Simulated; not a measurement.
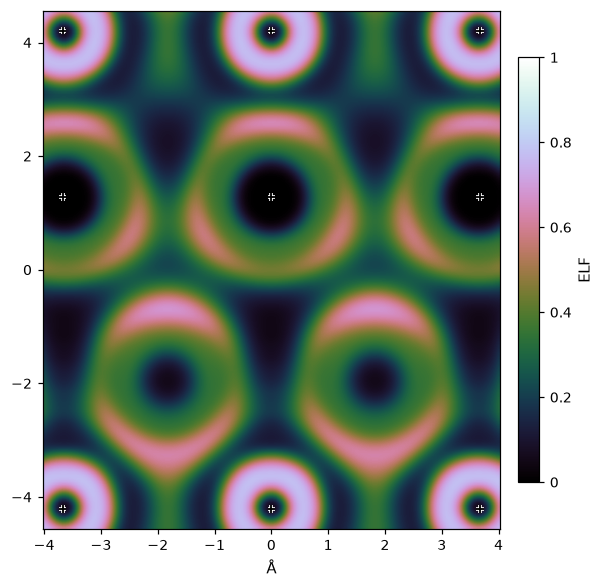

The ELF on a plane through atoms (crosses mark nuclei in the plane).

These are results of DFT, PBE, plane waves, PAW, not measurements.

Candidates:
A. NbSb₂, a = 10.35 Å, b = 3.67 Å, c = 8.42 Å, α = 90.00°, β = 120.10°, γ = 90.00°. Space group C2/m; started from the measured structure prototype, which need not be the ambient phase.
B. VAg₃O₄, a = 5.04 Å, b = 5.04 Å, c = 9.92 Å, α = 90.00°, β = 90.00°, γ = 90.00°. Space group I-42m; started from the measured structure prototype, which need not be the ambient phase; computed without spin polarisation.
C. WO₂, a = 4.99 Å, b = 4.99 Å, c = 2.71 Å, α = 90.00°, β = 90.00°, γ = 90.00°. Space group P4₂/mnm; started from the measured structure prototype, which need not be the ambient phase.

Which system is this?

Answer. Candidate A: NbSb₂ on the (100) plane of the conventional cell, which holds Nb and Sb. Nb–Sb (2.92 Å): the ELF peaks at about 0.65 between the atoms.

Time and hardware: 3 timed runs behind this (PBE relaxation; inputs of 6 to 8 atoms) needed 19 to 66 s of wall time each, on 2 threads of AMD EPYC 7R13 (Zen 3). The hosts were shared, and the program was a development build.
